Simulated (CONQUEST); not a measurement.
## Density-of-states run, with input and output: TiC

- system: TiC (Immm, 4 atoms in the cell)
- method: Kohn-Sham DFT of a periodic cell, LDA-VWN, PseudoDojo NC PBEsol, no spin polarisation (CONQUEST 1.3)

The structure derives from a Materials Project entry. It belongs to a series of runs on one base structure; here: edges of the box strained at random at fixed volume.

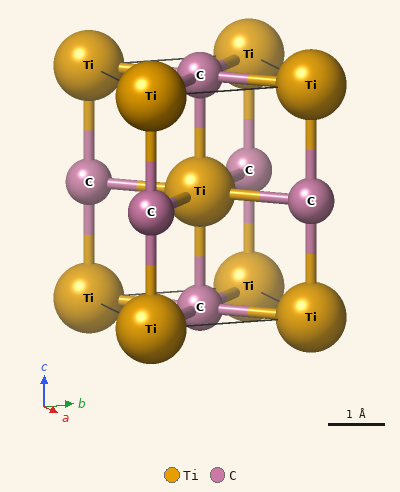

The structure (ball-and-stick view of the cell of the calculation, seen slightly off an axis). Near neighbours in the crystal (not all of them lie inside the picture): Ti has 6 C at 2.12 to 2.19 Å; C has 6 Ti at 2.12 to 2.19 Å.

Input
```
IO.Title TiC
IO.Coordinates coords.dat
IO.FractionalAtomicCoords T
IO.Iprint 2
IO.Iprint_init 1
General.NumberOfSpecies 2
General.PseudopotentialType hamann
General.FunctionalType -1007
General.DifferentFunctional T
AtomMove.TypeOfRun static
AtomMove.FullStress T
Grid.GridCutoff 100
DM.SolutionMethod diagon
Diag.MPMesh T
Diag.GammaCentred T
Diag.MPMeshX 6
Diag.MPMeshY 6
Diag.MPMeshZ 5
Diag.kT 0.00183747
minE.SCTolerance 1e-6
Diag.SmearingType 1
Diag.MPOrder 1
SC.MaxIters 100
IO.AtomChargeOutput T
IO.writeDOS T
IO.write_proj_DOS T
%block ChemicalSpeciesLabel
1 47.880 Ti
2 12.010 C
%endblock
```

Hardware: 1 thread of Intel Xeon (Granite Rapids), 128 GiB of memory available, shared host.

Command:
```bash
Conquest, then PostProcessCQ with the Process lines added to Conquest_input
```

Log
```
Simulation cell dimensions:     5.9053 a0 x     5.7957 a0 x     8.0116 a0

      Atomic coordinates (a0)
         Atom         X         Y         Z  Species
            1    0.0000    0.0000    0.0000        1
            2    2.9526    2.8978    4.0058        1
            3    0.0000    0.0000    4.0058        2
            4    2.9526    2.8978    0.0000        2

         Monkhorst-Pack mesh:   6 x   6 x   5 gamma-centred
        This calculation includes non-local pseudopotentials,
         with a maximum core radius of      8.22691935

    Job title: TiC
    Job to be run: static calculation

    Ground state search:
      Support functions represented with PAO basis
      1:1 PAO to SF mapping
      Non-spin-polarised electrons
      Solving for the K matrix using diagonalisation
      Using order  1 Methfessel-Paxton smearing

    Integration grid size:     32 x   32 x   40

    Integration grid spacing:  0.185 a0 x 0.181 a0 x 0.200 a0

    Number of species:  2
    --------------------------------------------------------
    |   #  mass (au)  Charge (e)  SF Rad (a0)  NSF  Label  |
    --------------------------------------------------------
    |   1     47.880      12.000        8.612   19  Ti     |
    |   2     12.010       4.000        6.610   13  C      |
    --------------------------------------------------------
          SCF tolerance:                 0.00000100
          SCF iterations:               100

    LibXC version:  6. 2. 2
    Using the LDA functional Slater exchange
    Using the LDA functional Vosko, Wilk & Nusair (VWN5)

           radial cut-off to be used is taken to be max PAO cut-off radius for this species:    8.226919

           greatest ang. mom. for making density from PAOs:  2

           radial cut-off to be used is taken to be max PAO cut-off radius for this species:    6.247137

           greatest ang. mom. for making density from PAOs:  2
    Minimum blocs/proc is      640. Maximum blocs/proc is      640
    set_atom_dens: In set_atomic_density, electrons :      32.000000000000
 matrix_size & matrix_size_padH =           64          64

    Screened ion int: energy:     -98.422313759511 Ha

    new_SC_potl: Starting.  Tolerance:  0.10000E-05

    PulayMixSC: Starting Pulay mixing, A_up =  0.500 A_dn =  0.500
    PulayMixSC: Spin non-polarised calculation.
          Harris-Foulkes Energy            :      -130.842856704435661 Ha
          GroundState Energy (kT --> 0)    :      -130.842853896036161 Ha
          Free Energy (E-TS)               :      -130.842852491836425 Ha
          DFT Total Energy                 :      -130.235461112186016 Ha
          Total number of electrons        :        31.999999999999339
    PulayMixSC: Pulay iteration     1 residual:              0.10278E-01
          Harris-Foulkes Energy            :      -130.880501922746106 Ha
          GroundState Energy (kT --> 0)    :      -130.880509158228165 Ha
          Free Energy (E-TS)               :      -130.880512775969180 Ha
          DFT Total Energy                 :      -130.008625144939685 Ha
          Total number of electrons        :        31.999999130999477
    PulayMixSC: Pulay iteration     2 residual:              0.12665E-01
          Harris-Foulkes Energy            :      -130.692288766238221 Ha
          GroundState Energy (kT --> 0)    :      -130.692293620911926 Ha
          Free Energy (E-TS)               :      -130.692296048248778 Ha
          DFT Total Energy                 :      -130.689382462882008 Ha
          Total number of electrons        :        31.999998727899236
    PulayMixSC: Pulay iteration     3 residual:              0.12168E-02
          Harris-Foulkes Energy            :      -130.691011992286718 Ha
          GroundState Energy (kT --> 0)    :      -130.691017057213770 Ha
          Free Energy (E-TS)               :      -130.691019589677325 Ha
          DFT Total Energy                 :      -130.690729945999351 Ha
          Total number of electrons        :        31.999997442093051
    PulayMixSC: Pulay iteration     4 residual:              0.61051E-03
          Harris-Foulkes Energy            :      -130.690897182210762 Ha
          GroundState Energy (kT --> 0)    :      -130.690900467313924 Ha
          Free Energy (E-TS)               :      -130.690902109865476 Ha
          DFT Total Energy                 :      -130.690721328127097 Ha
          Total number of electrons        :        31.999995547416354
    PulayMixSC: Pulay iteration     5 residual:              0.20753E-03
          Harris-Foulkes Energy            :      -130.690824631429734 Ha
          GroundState Energy (kT --> 0)    :      -130.690828401058383 Ha
          Free Energy (E-TS)               :      -130.690830285872693 Ha
          DFT Total Energy                 :      -130.690820846526719 Ha
          Total number of electrons        :        31.999995143417124
    PulayMixSC: Pulay iteration     6 residual:              0.29251E-04
          Harris-Foulkes Energy            :      -130.690822490232080 Ha
          GroundState Energy (kT --> 0)    :      -130.690826330917162 Ha
          Free Energy (E-TS)               :      -130.690828251259688 Ha
          DFT Total Energy                 :      -130.690822419072958 Ha
          Total number of electrons        :        31.999995908072265
    PulayMixSC: Pulay iteration     7 residual:              0.46479E-05
          Harris-Foulkes Energy            :      -130.690823352366664 Ha
          GroundState Energy (kT --> 0)    :      -130.690827221565996 Ha
          Free Energy (E-TS)               :      -130.690829156165677 Ha
          DFT Total Energy                 :      -130.690823352246809 Ha
          Total number of electrons        :        31.999994876820136
    PulayMixSC: Pulay iteration     8 residual:              0.31618E-06
    PulayMixSC: Reached SCF tolerance of  0.31618E-06 after      8 iterations
      | Number of electrons      =        31.999995
      |* band energy as 2Tr[K.H] =       -35.967677551137108 Ha
      |  screened ion-ion energy =       -98.422313759510502 Ha
      |  Ha correction           =         1.112800795429486 Ha
      |  XC correction           =         2.586369603518102 Ha
      | GS Energy with kT -> 0   =      -130.690827221565996 Ha
      | Free Energy as E-TS      =      -130.690829156165677 Ha
      |* Harris-Foulkes energy   =      -130.690823352366664 Ha
      |* DFT total energy        =      -130.690823352246809 Ha
      |  estimated accuracy      =        -0.000000000119854 Ha
    get_E_and_F: Change in energy during last step of electronic optimisation: -0.86213E-06

    BIBLIOGRAPHY: Please consider citing the following references in the conquest.bib file

    CONQUEST:         Bowler2002pt, Miyazaki2004, Nakata2020
    Basis:            Bowler2019
    DM:               Bowler:2006xr
    Pseudopotentials: Hamann2013, Bowler2019
    XC references from LibXC:
      P. A. M. Dirac.,  Math. Proc. Cambridge Philos. Soc. 26, 376 (1930)

    Warnings written to file Conquest_warnings; please check
```

File coords.dat
```
    5.9052656381     0.0000000000     0.0000000000
    0.0000000000     5.7956577434     0.0000000000
    0.0000000000     0.0000000000     8.0116242965
4
  0.0000000000   0.0000000000   0.0000000000 1 T T T
  0.5000000000   0.5000000000   0.5000000000 1 T T T
  0.0000000000   0.0000000000   0.5000000000 2 T T T
  0.5000000000   0.5000000000   0.0000000000 2 T T T
```

File PostProcessCQ.log
```
CONQUEST charge density conversion and STM image simulation

D. R. Bowler (UCL) and A. Nakata (NIMS)

  Creating projected density of states (pDOS); also generating DOS

  Calculating density of states (DOS)
    Reading k-points from eigenvalues file, not setting from input file
    Fermi level:     -0.33783 Ha   (=    -9.193 eV)
  Reading bands between   -0.100E+13Ha and    0.100E+13Ha
  Bands     1 to    64 were written out by CONQUEST
  DOS lower limit set by user:     -1.13780 Ha
  DOS upper limit set by user:      0.16220 Ha
  Sigma set by user:     0.003000 Ha
  Dividing DOS into   501 bins of width     0.002648 Ha
 iDOS_low is    8.0000000143999745
  DOS between      -1.150 Ha and Ef integrates to       16.000 electrons
  DOS between      -1.150 Ha and       0.174 Ha integrates to       39.615 electrons

  Calculating projected density of states (DOS)
    Resolving in l
    Producing pDOS for all atoms in cell
  Opening block file: hilbert_make_blk.dat
  Original run on        1 processors
  Results of integrating pDOS between      -1.150 and       0.174 Ha (electrons per atom).
       Atom       Total        l=0        l=1        l=2
          1       2.961      0.058      0.666      2.237
          2       2.961      0.058      0.666      2.237
          3       5.039      1.774      3.195      0.069
          4       5.039      1.774      3.195      0.069
  Integrated pDOS:      16.000 electrons
```

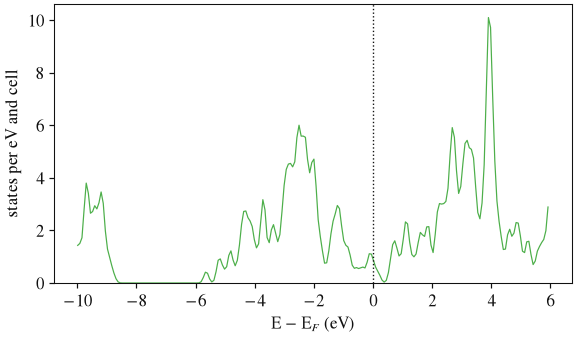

Density of states from the levels on the mesh of the run, whose fine structure reflects that mesh, with energies from the Fermi level of the run. At the top of the window the curve may fall because the computed bands end.

Results in brief

- outcome: converged
- space group (tolerance 0.01 Å): Immm (71)
- electrons treated: 32
- free energy: −3556.2786 eV
- Fermi energy of the self-consistent step: −9.193 eV
- gap on the k-point mesh: none (metallic)
- wall time: 93 s
- peak memory: 0.67 GiB

Notes

Further notes kept with the run: read_and_write: Functional in input file differs to pseudopotential but proceeding: -1007 -116133. Points of doubt noted for this run: potential of other functional.
